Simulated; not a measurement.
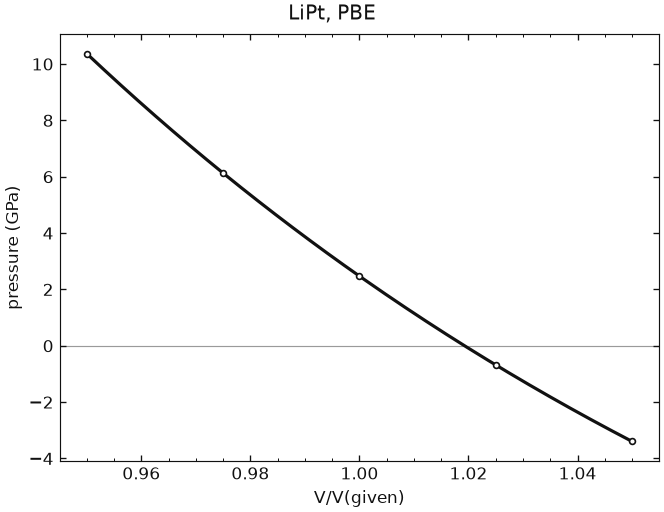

Plotted: pressure against V/V(given) for LiPt, space group P-6m2 (No. 187).

Starting cell:
```yaml
crystal:
  lattice:
    - [2.74628, 0.00000, 0.00000]
    - [-1.37314, 2.37835, 0.00000]
    - [0.00000, 0.00000, 4.17047]
  atoms:
    - { symbol: Li, position: [0.00000, 0.00000, 0.50000] }
    - { symbol: Pt, position: [0.66667, 0.33333, 0.00000] }
```

Method: periodic Kohn-Sham DFT of a crystal at fixed atoms, scaled to the stated factor times the given cell; pressure positive in compression. Level: PBE.

method frozen-core PAW; relativity scalar; k mesh 14×14×8; occupations Fermi–Dirac; smearing width 0.03 eV; wave cutoff 420 eV; PAW set soft_2.

V(given) is 13.62 Å³/atom.

From this curve and the settings, what does the calculation give for the largest field gradient Vzz at the same points?

The largest field gradient Vzz falls from 28.695 1e21 V/m² at V/V(given) 0.950 to 19.494 1e21 V/m² at 1.050.

```csv
V/V(given),largest field gradient Vzz (1e21 V/m²)
0.950,28.695
0.975,26.193
1.000,23.819
1.025,21.583
1.050,19.494
```

Note: field gradient without spin-orbit coupling on heavy atoms; no gap: field gradients move with the k mesh; no spin-orbit coupling on heavy atoms; shape and atomic fractions are frozen while scaling, which makes layered, chain and framework solids too stiff.

Cost: 5 timed runs behind this (inputs of 2 atoms) took 3.2 to 14 s of wall time each (median 4.2 s), on one thread of Intel Xeon 6975P-C (Granite Rapids). Launch command: `dft run input.yaml --threads 1 --pin off --max-ram 2048MiB --backend cpu --events-out ev --progress --plain --runs-dir out`. The hosts were shared, so the times are rough. The program was a development build.
